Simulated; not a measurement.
# Energy of LiGa along an even scaling of the cell

System: LiGa (Fd-3m, 4 atoms in the cell).
Method: DFT LDA, scalar-relativistic, plane waves, PAW, no spin polarisation.

The 5 runs differ only in the geometry, by an even scaling of the cell at fixed fractional positions. The structure derives from an entry of the Crystallography Open Database.

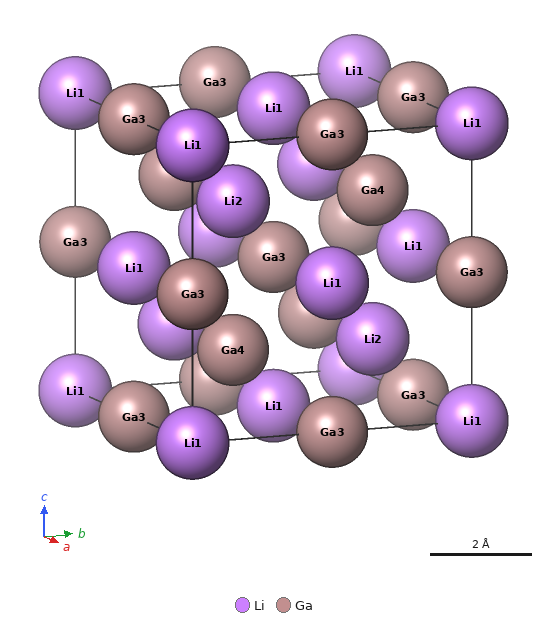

Figure 1. The structure of run 3 (spheres-only view of the cell 4 times as large as that of the calculation, set on its symmetry axes, seen slightly off an axis; atoms are numbered from 1 in the order of the input). An atom can appear more than once, as a periodic image.

## Input of run 3
```yaml
crystal:
  lattice:
    - [0.0, 3.0071942276, 3.0071942276]
    - [3.0071942276, 0.0, 3.0071942276]
    - [3.0071942276, 3.0071942276, 0.0]
  atoms:
    - { symbol: Li, position: [0.0, 0.0, 0.0] }
    - { symbol: Li, position: [0.25, 0.25, 0.25] }
    - { symbol: Ga, position: [0.5, 0.5, 0.5] }
    - { symbol: Ga, position: [0.75, 0.75, 0.75] }
basis:
  ecutwfc: 420
kpoints:
  mp_grid: { grid: [12, 12, 12] }
hamiltonian:
  xc: lda
scf:
  occupations: { method: fermi_dirac, width: 0.15 }
output:
  eigenvalues: true
phonons:
  method: dfpt
  eigenvectors: true
```

Command:
```bash
dft run input.yaml --threads 1 --pin off --max-ram 3072MiB --backend cpu --events-out ev --progress --plain --runs-dir out
```

Run 2 differs from it as follows:
```diff
-    - [0.0, 3.0071942276, 3.0071942276]
-    - [3.0071942276, 0.0, 3.0071942276]
-    - [3.0071942276, 3.0071942276, 0.0]
+    - [0.0, 2.992922883, 2.992922883]
+    - [2.992922883, 0.0, 2.992922883]
+    - [2.992922883, 2.992922883, 0.0]
```

## Results, with one run withheld

| run | volume per atom (Å³) | free energy per atom, from the lowest run given (meV) |
| --- | --- | --- |
| 1 | 12.673 | 20.66 |
| 2 | 13.405 | ? |
| 3 | 13.597 | 0.96 |
| 4 | 13.875 | 0.00 |
| 5 | 14.152 | 0.89 |

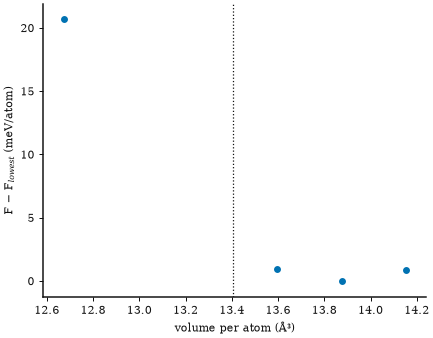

Figure 2. Free energy per atom of the runs given; the dotted line marks run 2.

Fit the runs given and predict run 2.

A quadratic polynomial in V^(−2/3) (the Birch–Murnaghan form), fitted to the 4 runs given, misses them by at most 0.02 meV per atom. With x = V^(−2/3) − 0.17590 Å⁻², it reads F = 1.2958 + 965.42 x + 1.777e+05 x² (meV per atom). At run 2 it gives 2.87 meV per atom, and the run itself gives 2.84. The fit has its minimum at 13.875 Å³ per atom, where V d²F/dV² gives 54.7 GPa: the bulk modulus at this level, since symmetry fixes the shape and the positions.

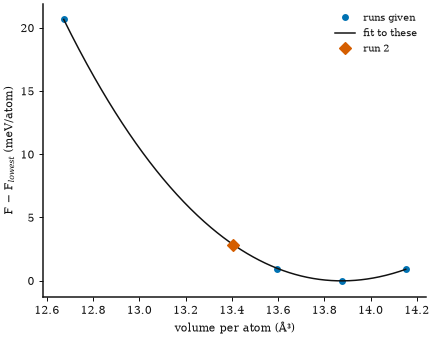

Figure 3. The fit and the withheld run.

## Output, shortened to warnings, some set-up lines, iterations and results (run 2)
```
Basis set: ecut = 420 eV, 1067 PW (Γ), exchange–correlation on 64×64×64 points (8 copies of the dense FFT grid, shifted against one another)
Symmetry: 48 space group operations
k-points: 163 of 1728 (irreducible under 8 space group operations, time reversal used)
Initial density: superposition of atomic densities (neutral atoms: chi_scale 0, normalization atom), corrected by the library's trained network
[...]
SCF iter   1: F=—  HF=-7818.779326 eV  |F-HF|=—  |Δ(HF+E_count)|=         —  Δρ=8.12e-3  dr2=1.32e-2  ethr=1.77e-3  ⟨swp⟩=4.7  Hψ=28936  notcnv=0  defer=16
SCF iter   2: F=—  HF=-7818.768821 eV  |F-HF|=—  |Δ(HF+E_count)|=   1.05e-2  Δρ=4.07e-3  dr2=4.31e-3  ethr=4.14e-5  ⟨swp⟩=2.0  Hψ=5590  notcnv=0  defer=22
SCF iter   3: F=—  HF=-7818.766491 eV  |F-HF|=—  |Δ(HF+E_count)|=   2.33e-3  Δρ=1.10e-3  dr2=2.49e-4  ethr=1.35e-5  ⟨swp⟩=2.0  Hψ=6355  notcnv=0  defer=22
SCF iter   4: F=—  HF=-7818.766323 eV  |F-HF|=—  |Δ(HF+E_count)|=   1.67e-4  Δρ=4.06e-4  dr2=9.93e-5  ethr=7.79e-7  ⟨swp⟩=2.0  Hψ=5397  notcnv=0  defer=22
SCF iter   5: F=—  HF=-7818.766295 eV  |F-HF|=—  |Δ(HF+E_count)|=   2.87e-5  Δρ=1.11e-4  dr2=8.15e-6  ethr=3.10e-7  ⟨swp⟩=2.3  Hψ=6117  notcnv=0  defer=22
SCF iter   6: F=—  HF=-7818.766293 eV  |F-HF|=—  |Δ(HF+E_count)|=   2.03e-6  Δρ=1.54e-5  dr2=1.73e-7  ethr=2.55e-8  ⟨swp⟩=2.0  Hψ=5985  notcnv=0  defer=22
SCF iter   7: F=—  HF=-7818.766293 eV  |F-HF|=—  |Δ(HF+E_count)|=   4.98e-8  Δρ=2.41e-6  dr2=3.94e-9  ethr=5.40e-10  ⟨swp⟩=2.0  Hψ=6151  notcnv=0  defer=22
SCF iter   8: F=—  HF=-7818.766293 eV  |F-HF|=—  |Δ(HF+E_count)|=  3.59e-10  Δρ=9.86e-7  dr2=6.22e-10  ethr=1.23e-11  ⟨swp⟩=2.5  Hψ=6392  notcnv=0  defer=22
SCF iter   9: F=—  HF=-7818.766293 eV  |F-HF|=—  |Δ(HF+E_count)|=  1.76e-10  Δρ=1.57e-7  dr2=1.20e-11  ethr=1.94e-12  ⟨swp⟩=2.0  Hψ=4292  notcnv=0  defer=22
SCF iter  10: F=-7818.766293 eV  HF=-7818.766293 eV  |F-HF|=9.09e-13  |Δ(HF+E_count)|=  2.73e-12  Δρ=3.49e-8  dr2=5.26e-13  ethr=1.00e-12  ⟨swp⟩=7.7  Hψ=18145  notcnv=0
SCF 1 converged in 10 iterations: F = -7818.766293 eV  dr2 = 5.26e-13
DFPT response loops at Γ: preconditioner auto → Kerker (q_TF=auto, 2.503 Å⁻¹) (partly filled bands, converged f_vac=0.000); β = 1.00, the filter's whole step (`scf.mixing.beta` (0.50) is not read by the response loops under this deck's `scf.mixing.preconditioner`; to damp them name `kerker` or …
SCF converged after 10 iterations
Free energy (F): -7818.766293 eV
Harris-Foulkes:  -7818.766293 eV  (|F-HF|=9.09e-13)
Internal energy: -7818.729919 eV  (E = F + TS)
E sigma→0 (E₀):  -7818.748106 eV
Entropy (-TS):   -0.036374 eV (-9.094 meV/atom)
Fermi energy:    9.226353 eV
--- Per-component energies (eV) ---
  E_band       = -243.626513
  E_kinetic    = 281.233035
  E_local      = -4093.149405  (includes V_loc(G=0)·N_el)
  E_nonlocal   = 782.973419
  E_hartree    = 1888.776786
  E_xc         = -162.457659
  E_vxc        = -149.450922  (∫ρ·V_xc dr)
  E_paw        = -3857.988939  (= ΣΔE_a)
  E_vpaw       = -842.786019  (= ΣTr[D̂ρ^β])
  E_aug_tail   = -0.000198  (compensation charges beyond the density's cutoff)
  E_ewald      = -2661.573917
  E_core_change = 3.456960  (= ΣΔE_core)
  E_smearing   = -0.036374  (= −TS)
  E_closure    = 0.000000  (closes the sum)
  Σ components = -7818.766293   (vs F -7818.766293, Δ=0.00e0)
--- Phonons (Γ-DFPT): 2 representative perturbations + reference, on 163 of 1728 k-points (Σ response iterations 8) ---
  k mesh reduced under 8 symmetry operations, with k and −k counted as one. Each operation leaves every solved displacement unchanged or reverses it
  ASR residual: 1.352e-5 → 0.000e0 eV/Å²; symmetrization residual: 8.923e-7 eV/Å²
  ASR residual per site (eV/Å²): 1.35e-5 1.35e-5 2.76e-6 2.76e-6
  Γ frequencies (cm⁻¹): 0.00 0.00 0.00 192.31 192.31 192.31 274.38 274.38 274.38 390.31 390.31 390.31
  non-analytic LO–TO correction: not included (Born effective charges unavailable; polar crystals: no LO–TO splitting at Γ)
```

Notes: Results for this metal are sensitive to the k-point mesh.

Cost: 5 timed runs behind this (LDA phonon) took 52 to 57 s of wall time each (median 55 s), on one thread of Arm Neoverse V2. The hosts were shared with other jobs. The program was a development build.
